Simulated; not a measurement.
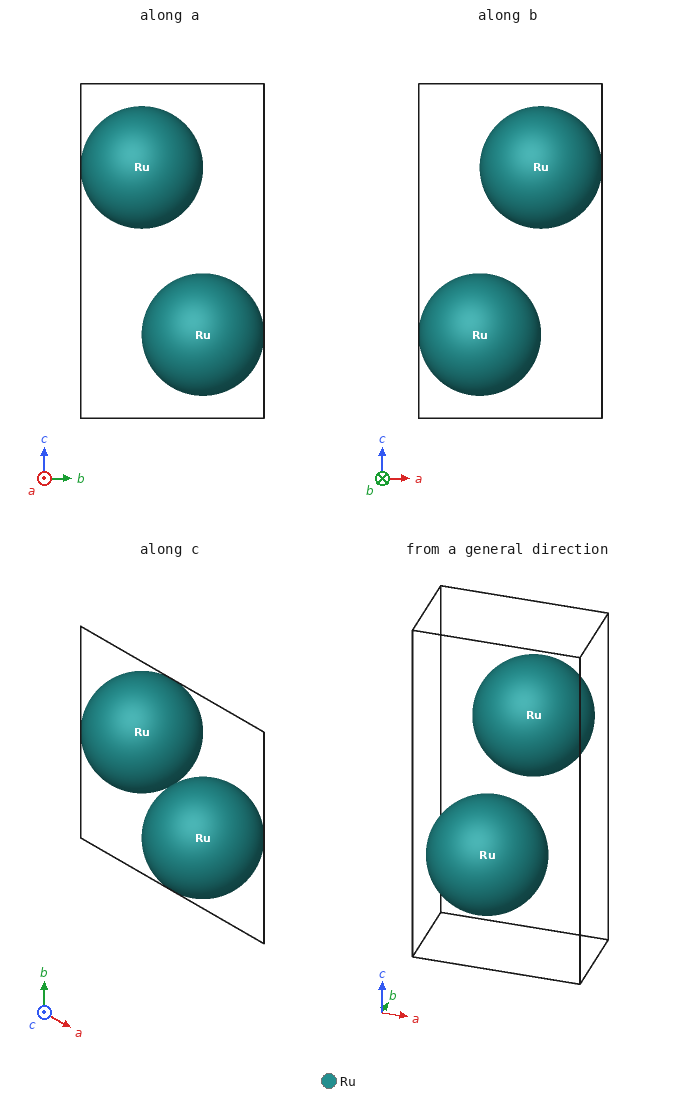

Drawn in the spheres-only manner and seen along the a axis, along the b axis, along the c axis and from a general direction. The edges of the conventional unit cell are marked.

Q: How many atoms count towards one cell?

A: 2 (ruthenium), counting shared atoms by their share.

Q: Lattice type?

A: Primitive hexagonal.

Q: Give the space group.

A: P6_3/mmc (No. 194), with Ru on 2c.

Q: Identify the structure type.

A: Hexagonal close-packed (Mg type).

The structure comes from a structure listed in the Materials Project, with elements exchanged, so it need not be a known form of the compound. The final geometry of a relaxation with DFT PBE, scalar-relativistic, plane waves, PAW is shown.

Timing: the PBE cell relaxation behind this (2 atoms in its input) needed 20 s of wall time on one thread of Arm Neoverse V2, with a peak memory of 0.38 GiB. The host was shared, and the program was a development build.
